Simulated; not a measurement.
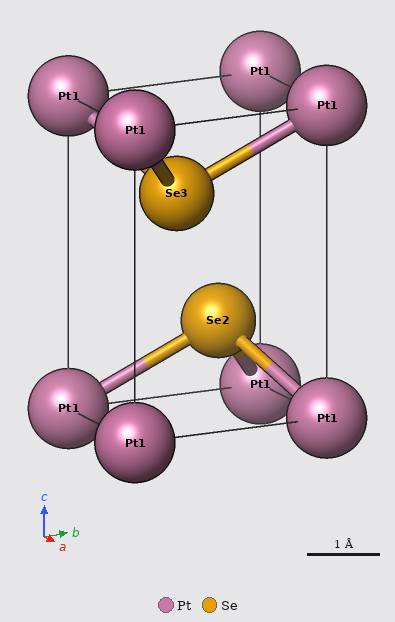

**Figure 1.** The structure (ball-and-stick view of the cell of the calculation, seen slightly off an axis; atoms are numbered from 1 in the order of the input). An atom can appear more than once, as a periodic image.

**PtSe2: a failed or faulty run and its cure**

System: PtSe2 (3 atoms in the cell).
Method of run 1: DFT, PBE, dispersion d3bj, plane waves, PAW.

The structure derives from an entry of the Crystallography Open Database. Text and figures count atoms from 1; the logs count them from 0 in places.

## Input, run 1
```yaml
crystal:
  lattice:
    - [3.7717024303, 0.0, 0.0]
    - [-1.8858512152, 3.2663901202, 0.0]
    - [0.0, 0.0, 4.436080246]
  atoms:
    - { symbol: Pt, position: [0.0, 0.0, 0.0] }
    - { symbol: Se, position: [0.3333333333, 0.6666666667, 0.2655437501] }
    - { symbol: Se, position: [0.6666666667, 0.3333333333, 0.7344562499] }
basis:
  ecutwfc: 420
kpoints:
  mp_grids: { grid: [12, 12, 10] }
hamiltonian:
  xc: pbe
  dispersion: d3bj
scf:
  occupations: { method: gaussian, width: 0.15 }
  max_iter: 50
output:
  forces: true
  eigenvalues: true
  stress: true
```

Command:
```bash
dft run input.yaml --threads 2 --pin off --max-ram 5120MiB --backend cpu --events-out ev --progress --plain --runs-dir out
```

Hardware: 2 threads of Intel Xeon @ 2.50GHz (Skylake/Cascade Lake), 192 GiB of memory available, shared host.

## Output (run 1)
```
Error: YAML parse error: error: line 13 column 3: unknown field `mp_grids`, expected one of mp_grid, list, band_path, initial_grid, further_shifts
  --> <input>:13:3
   |
11 |   ecutwfc: 420
12 | kpoints:
13 |   mp_grids: { grid: [12, 12, 10] }
   |   ^ unknown field `mp_grids`, expected one of mp_grid, list, band_path, initial_grid, further_shifts
14 | hamiltonian:
15 |   xc: pbe
   |
```

What should be changed in this input?

Answer. A setting was made wrong on purpose: a misspelt key (`kpoints.mp_grid`). The program refused the input: “YAML parse error: error: line 13 column 3: unknown field `mp_grids`, expected one of mp_grid, list, band_path, initial_grid, further_shifts --> <input>:13:3 | 11 | ecutwfc: 420 12 | kpoints: 13 | mp_grids: { grid: [12, 12, 10] } | ^ unknown field `mp_grids`, expected one of mp_grid, list, band_path, initial_grid, …”

A run of the same system that converges differs from this input as follows (lines with − go, lines with + come):
```diff
-  mp_grids: { grid: [12, 12, 10] }
+  mp_grid: { grid: [12, 12, 10] }
-  max_iter: 50
```

## Output, shortened to warnings, some set-up lines, iterations and results (run 2)
```
Basis set: ecut = 420 eV, 1083 PW (Γ), exchange–correlation on 54×54×60 points (8 copies of the dense FFT grid, shifted against one another)
Symmetry: 12 space group operations
k-points: 162 of 1440
Initial density: superposition of atomic densities (neutral atoms: chi_scale 0, normalization atom), corrected by the library's trained network
[...]
SCF iter   1: F=—  HF=-23463.581668 eV  |F-HF|=—  |Δ(HF+E_count)|=         —  Δρ=3.61e-3  dr2=5.57e-3  ethr=1.77e-3  ⟨swp⟩=5.1  Hψ=18497  notcnv=0
SCF iter   2: F=—  HF=-23463.582244 eV  |F-HF|=—  |Δ(HF+E_count)|=   5.76e-4  Δρ=1.47e-3  dr2=6.62e-4  ethr=1.11e-5  ⟨swp⟩=2.0  Hψ=7210  notcnv=0
SCF iter   3: F=—  HF=-23463.582347 eV  |F-HF|=—  |Δ(HF+E_count)|=   1.03e-4  Δρ=6.14e-4  dr2=1.52e-4  ethr=1.32e-6  ⟨swp⟩=2.5  Hψ=6576  notcnv=0
SCF iter   4: F=—  HF=-23463.582379 eV  |F-HF|=—  |Δ(HF+E_count)|=   3.20e-5  Δρ=1.14e-4  dr2=7.91e-6  ethr=3.05e-7  ⟨swp⟩=2.0  Hψ=6577  notcnv=0
SCF iter   5: F=—  HF=-23463.582337 eV  |F-HF|=—  |Δ(HF+E_count)|=   4.22e-5  Δρ=6.58e-5  dr2=1.72e-6  ethr=1.58e-8  ⟨swp⟩=2.0  Hψ=8159  notcnv=0
SCF iter   6: F=—  HF=-23463.582338 eV  |F-HF|=—  |Δ(HF+E_count)|=   6.66e-7  Δρ=1.49e-5  dr2=1.14e-7  ethr=3.45e-9  ⟨swp⟩=2.0  Hψ=6470  notcnv=0
SCF iter   7: F=-23463.582338 eV  HF=-23463.582338 eV  |F-HF|=3.75e-9  |Δ(HF+E_count)|=   4.91e-8  Δρ=3.78e-6  dr2=8.98e-9  ethr=2.00e-10  ⟨swp⟩=5.9  Hψ=17900  notcnv=0
SCF 1 converged in 7 iterations: F = -23463.582338 eV  dr2 = 8.98e-9
SCF converged after 7 iterations
Free energy (F): -23463.582338 eV
Harris-Foulkes:  -23463.582338 eV  (|F-HF|=3.75e-9)
Internal energy: -23463.574090 eV  (E = F + TS)
E sigma→0 (E₀):  -23463.578214 eV
Entropy (-TS):   -0.008248 eV (-2.749 meV/atom)
Fermi energy:    15.391542 eV
--- Per-component energies (eV) ---
  E_band       = -862.936481
  E_kinetic    = 879.837520
  E_local      = -6124.899465  (includes V_loc(G=0)·N_el)
  E_nonlocal   = -989.906427
  E_hartree    = 2864.541267
  E_xc         = -472.986738
  E_vxc        = -503.084168  (∫ρ·V_xc dr)
  E_paw        = -13278.329556  (= ΣΔE_a)
  E_vpaw       = 146.034387  (= ΣTr[D̂ρ^β])
  E_aug_tail   = -0.000948  (compensation charges beyond the density's cutoff)
  E_ewald      = -6340.228066
  E_disp       = -1.601677  (pairwise vdW)
  E_smearing   = -0.008248  (= −TS)
  E_closure    = 0.000000  (closes the sum)
  Σ components = -23463.582338   (vs F -23463.582338, Δ=0.00e0)
--- Forces (eV/Å), atoms counted from 1 ---
  atom   1  Pt    -0.00000000     0.00000000    -0.00000000
  atom   2  Se    -0.00000000    -0.00000000     0.88839981
  atom   3  Se     0.00000000     0.00000000    -0.88839981
  max |Σ_I F_I| component: 2.22e-16 eV/Å
--- Stress (GPa, compression-positive) ---
        9.035630      -0.000000      -0.000000
       -0.000000       9.035630       0.000000
        0.000000      -0.000000      11.052714
  P = ⅓ Tr σ = 9.7080 GPa (97.080 kbar)
```

## The two runs side by side

```csv
quantity,run 1,run 2
outcome,refused,converged
free energy per atom (eV),–,−7821.1941
gap on the mesh (eV),–,0.00
pressure (GPa),–,9.71
volume per atom (Å³),–,18.22
largest force (eV/Å),–,0.888
SCF iterations,–,7
irreducible k-points,–,162
plane waves at Γ,–,1083
```

Notes on run 2: Spin–orbit coupling is left out, which matters for Pt. The cell is under a pressure of 9.7 GPa at this level, so it is not at its volume of zero pressure.
